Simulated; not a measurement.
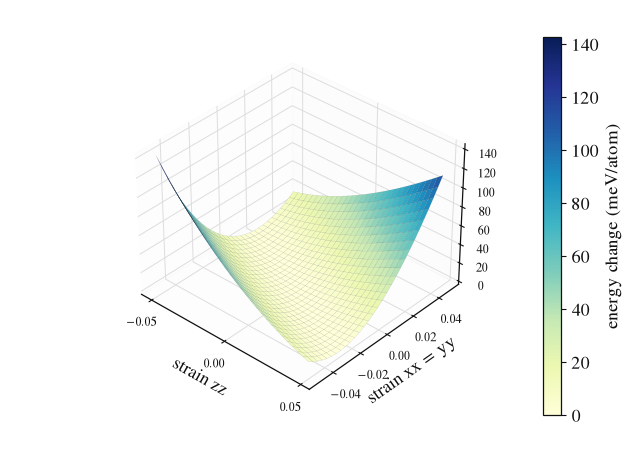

The figure shows the map of the energy change over strain zz and strain xx = yy.

Calculation: biaxial strain in the xy plane and strain along z of a crystal, fractional coordinates fixed, by plane-wave density functional theory with PAW datasets, free energies less that of the undisturbed cell, pressure positive in compression. Level: PBEsol, no spin polarisation.

For which of these solids was it computed?
A. TaSi₂, P6_222 (No. 180), 14.3 Å³/atom
B. Au, Im-3m (No. 229), 18.2 Å³/atom
C. Cu, I4/mmm (No. 139), 11.5 Å³/atom

Answer. C, Cu: energy change from 0 meV/atom to 143 meV/atom. The others give: Au, energy change from −38 meV/atom to 278 meV/atom; TaSi₂, energy change from 0 meV/atom to 235 meV/atom.

For Au, limits of the calculation: reference crystal is not relaxed.

For Cu, limits of the calculation: reference crystal is not relaxed.

Cost: 75 of the runs behind this (PBEsol single point) took 1.4 to 23 s of wall time each (median 8.3 s), on 1 to 2 threads of various Arm Neoverse and Intel Xeon processors. The hosts were shared, so the times are rough. The program was a development build.
